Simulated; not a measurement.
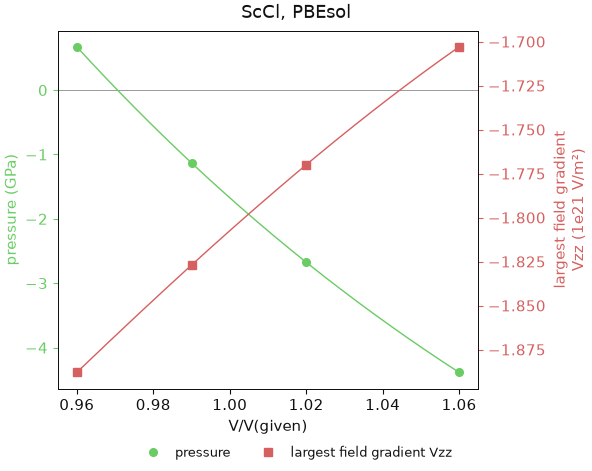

How it was computed, with an electronic-structure code: periodic Kohn-Sham DFT of a crystal at fixed atoms, scaled to the stated factor times the given cell; pressure positive in compression. Level: PBEsol.

- method: frozen-core PAW
- relativity: scalar
- k mesh: 10×10×10
- occupations: Fermi–Dirac
- smearing width: 0.02 eV
- wave cutoff: 420 eV
- PAW set: soft_2

Starting cell:
```
CELL_PARAMETERS angstrom
1.73650 1.00260 8.90330
-1.73650 1.00260 8.90330
0.00000 -2.00510 8.90330
ATOMIC_POSITIONS crystal
Sc 0.21370 0.21370 0.21370
Sc 0.78630 0.78630 0.78630
Cl 0.39140 0.39140 0.39140
Cl 0.60860 0.60860 0.60860
```

Pressure and largest field gradient Vzz against V/V(given) for ScCl, space group R-3m (No. 166).

V(given) is 23.25 Å³/atom.

The pressure falls from 0.671 GPa at V/V(given) 0.96 to −4.385 GPa at 1.06, and changes sign near 0.97. The largest field gradient Vzz rises from −1.888 1e21 V/m² at V/V(given) 0.96 to −1.703 1e21 V/m² at 1.06.

Note: PAW files made with PBE; no gap: field gradients move with the k mesh; the atomic fractions, and in a volume scan the shape, are frozen while scaling, which makes layered, chain and framework solids too stiff.

Input of one of the runs behind the figure:
```
crystal:
  lattice:
    - [1.7480011574, 1.0092089387, 8.9622941687]
    - [-1.7480011574, 1.0092089387, 8.9622941687]
    - [0.0, -2.0184178775, 8.9622941687]
  atoms:
    - { symbol: Sc, position: [0.2137, 0.2137, 0.2137] }
    - { symbol: Sc, position: [0.7863, 0.7863, 0.7863] }
    - { symbol: Cl, position: [0.3914, 0.3914, 0.3914] }
    - { symbol: Cl, position: [0.6086, 0.6086, 0.6086] }
kpoints:
  mp_grid: { grid: [10, 10, 10] }
scf:
  occupations: { method: fermi_dirac, width: 0.02 }
hamiltonian:
  xc: pbesol
  pseudopotentials: { kind: paw }
output:
  forces: true
  stress: true
  eigenvalues: true
  efg: { contact_densities: true }
  write_density: true
  write_potential: true
  elf: true
  volumetric_format: npy
```

Command:
```bash
dft run input.yaml --threads 1 --pin off --max-ram 4096MiB --backend cpu --events-out ev --progress --plain --runs-dir out
```

Time and hardware: 4 timed runs behind this (inputs of 4 atoms) needed 15 to 26 s of wall time each, on one thread of Arm Neoverse V1. The hosts were shared, and the program was a development build.
